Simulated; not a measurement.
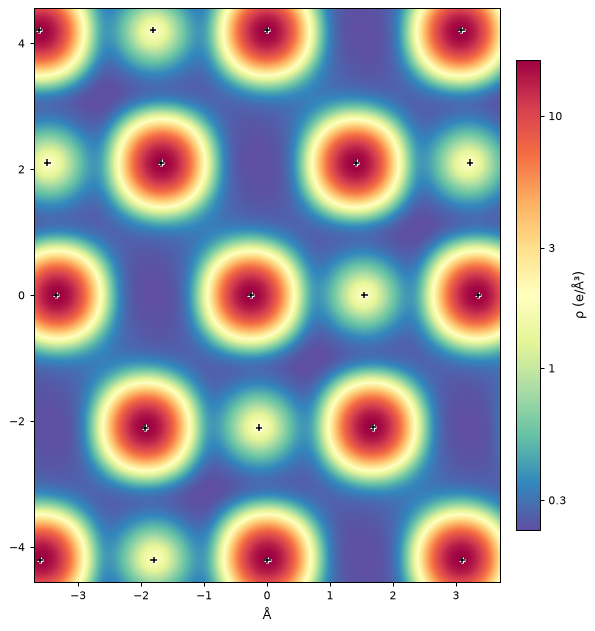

The valence pseudo-density on a plane through atoms (crosses mark nuclei in the plane).

Computed with DFT PBEsol, scalar-relativistic, plane waves, PAW.

Candidates:
A. HBr, a = 5.56 Å, b = 5.64 Å, c = 6.06 Å, α = 90.00°, β = 90.00°, γ = 90.00°. Space group Fmmm; started from the HBr prototype; computed pressure about −8 GPa in this cell.
B. V2H, a = 4.47 Å, b = 2.98 Å, c = 4.48 Å, α = 90.00°, β = 97.05°, γ = 90.00°. Space group C2/m; started from the V2H prototype; computed pressure about −11 GPa in this cell; computed without spin polarisation.

> Which candidate gave the map?

Candidate B: V2H on the (111) plane of the conventional cell, which holds V and H. V–H (1.81 Å): the density is about 0.55 e/Å³ at the midpoint. V–V (2.54 Å): the density is about 0.33 e/Å³ at the midpoint.

Run times: of two timed runs behind this (PBEsol single point; inputs of 2 to 3 atoms), the shorter took 6.9 s of wall time and the longer 12 s, on 4 threads of Arm Neoverse N1 or Arm Neoverse V1. The hosts were shared with other jobs. The program was a development build.
